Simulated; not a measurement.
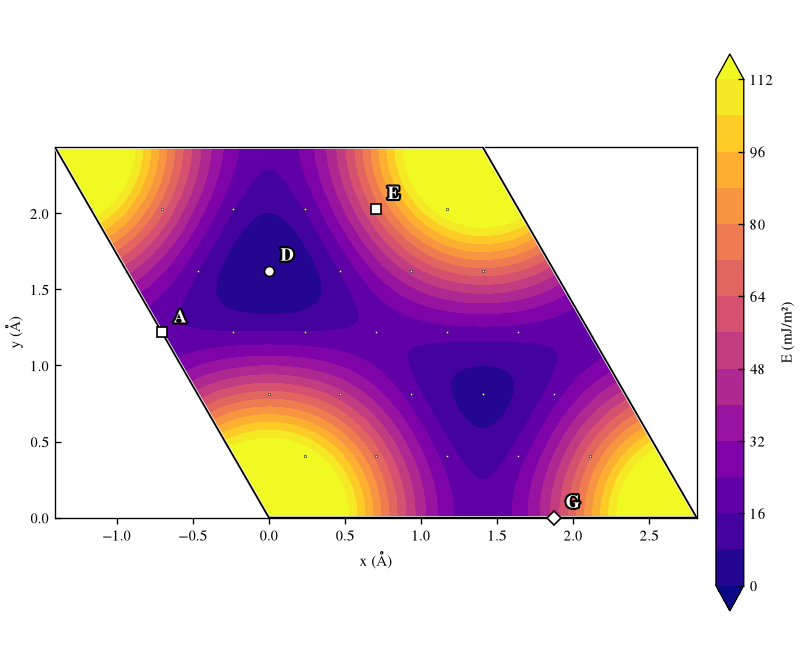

A bilayer of two NiO₂ sheets (1T type) (6 atoms in the cell). 
- The upper layer of a bilayer is slid over the lower one; relaxed at each slide: nothing; the origin of the map has O4 above O3; the distance between the facing planes is held at 2.55 Å.
- Places are given modulo a cell vector. The map is drawn in real space over the plane of the slide.
- Grid: 6 × 6 points; 10 points were computed and 26 follow by symmetry.
- Energies are in mJ/m², from the lowest grid point.
- At a held distance the lowest stacking need not be the one that binds best once the distance relaxes.
- Computed with DFT PBE+D3(BJ), scalar-relativistic, plane waves, PAW. Settings: cutoff 420 eV, k-mesh 12×12×1, gaussian smearing 0.05 eV, no spin polarisation.

In the figure: filled contours, dots at the grid points, the outline of one cell of the plane, one colour for all values above the top of the scale, lettered points. Between grid points the surface is interpolated.

**Rank the lettered points by energy, lowest first.**

D (0 mJ/m²), A (18 mJ/m²), G (51 mJ/m²), E (67 mJ/m²).

**What kind of point is each of A, D, E, G: minimum, saddle, maximum or slope?**

A: saddle point; D: minimum; E: on a slope; G: on a slope. (In these two coordinates alone; a stationary point may lie a little off the grid point.)

Run time: the run behind this (6 atoms in its input) took 4.1 min of wall time on one thread of Intel Xeon Platinum 8488C (Sapphire Rapids). The command was `dft run input.yaml --threads 1 --pin off --max-ram 3072MiB --backend cpu --events-out ev --progress --plain --runs-dir out`. The host was shared, so the time is rough. The program was a development build.
